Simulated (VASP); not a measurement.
**Zr (slab): density, localisation and related maps**

```cif
data_structure
_symmetry_space_group_name_H-M 'P 1'
_symmetry_Int_Tables_number 1
_cell_length_a 3.0493
_cell_length_b 3.0493
_cell_length_c 21.9795
_cell_angle_alpha 90.000
_cell_angle_beta 90.000
_cell_angle_gamma 109.471
_cell_volume 192.69
loop_
_atom_site_label
_atom_site_type_symbol
_atom_site_fract_x
_atom_site_fract_y
_atom_site_fract_z
_atom_site_occupancy
Zr1 Zr 0.50000 0.50000 0.38672 1
Zr2 Zr 0.00000 0.00000 0.49565 1
Zr3 Zr 0.50000 0.50000 0.60414 1
```

These are results of Kohn-Sham DFT of a periodic cell, PBEsol, VASP PAW PBE potentials, recommended (VASP 6.6.1), not measurements.

The density is the valence pseudo-density of a PAW calculation; it isn't the true density close to the nuclei.

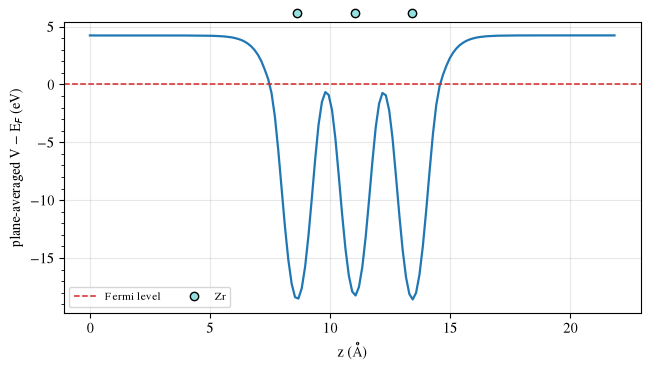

Figure 1. Plane average of the electrostatic potential (local pseudopotential plus Hartree) felt by an electron across the slab. Circles mark the heights of the atoms.

How far above the Fermi level of the calculation is the vacuum level?

4.2 eV.

How thick is the slab, and how wide the vacuum?

The outermost nuclei are 4.8 Å apart, in 3 atomic planes; the empty part of the cell is 17.2 Å wide.

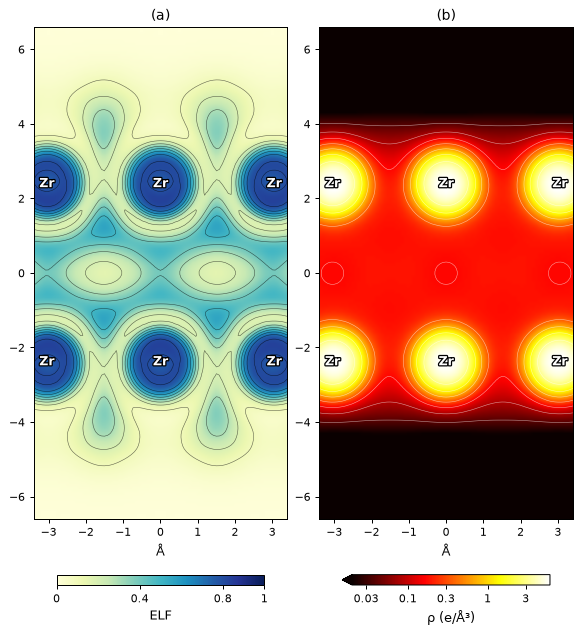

Figure 2. (a) ELF; (b) valence charge density (pseudo) on the (010) plane of the calculation cell, a cut from vacuum to vacuum.

What do the fields say about this system?

- The section cuts through Zr sites.
- Zr–Zr (3.05 Å): ρ at the midpoint is about 0.2 e/Å³; the ELF is about 0.20 at the midpoint; no localised pair shows between them.
- The density dies away to nearly zero in the vacuum.
- The features right at Zr lie inside the PAW spheres, where the map follows smoothed inner orbitals and isn't to be read closely.

The PBEsol single point behind this (3 atoms in its input) needed 3.2 min of wall time on one MPI rank of Intel Xeon Platinum 8488C (Sapphire Rapids). The command was `mpirun -np 1 vasp_std > vasp.out`. The host was shared, so the time is rough.
